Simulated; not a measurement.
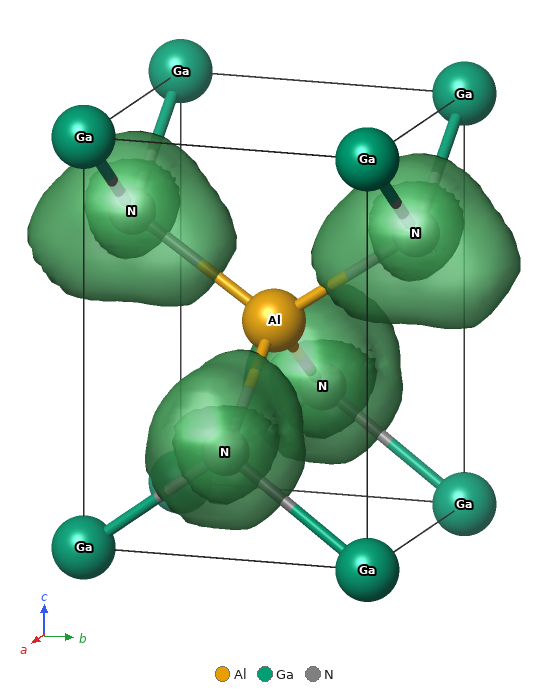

Figure. AlGaN₂. Isosurface of the ELF at 0.75 (green), seen slightly off an axis. Only the valence region is drawn (cores and ρ < 0.01 e/Å³ removed). Sticks mark near contacts.

Space group P-4m2; a cell that goes back to a database of computed crystals (as listed there, or changed since), not necessarily the ambient phase.

Method: DFT LDA, scalar-relativistic, plane waves, PAW.

Core electrons are frozen (PAW), and the valence fields are smoothed inside the atomic spheres.

Question: Where are the electrons localised?

Answer: The surface consists of two regions on N in which the atom's valence shell and bonds are merged, counted in one cell of 4 atoms. Regions shared between cells count once.

Values along some short contacts:
Al–N (1.88 Å): the ELF peaks at about 0.90 between the atoms, as expected for a polar covalent bond. Ga–N (1.93 Å): the ELF peaks at about 0.85 in the valence shell of N, 0.7 Å from its nucleus, and is about 0.45 at the midpoint.

Time and hardware: a run of the LDA single point behind this (4 atoms in its input) needed 2.1 s of wall time on one thread of virtual AMD Turin (Zen 5), with a peak memory of 0.39 GiB. The host was shared with other jobs. The program was a development build.
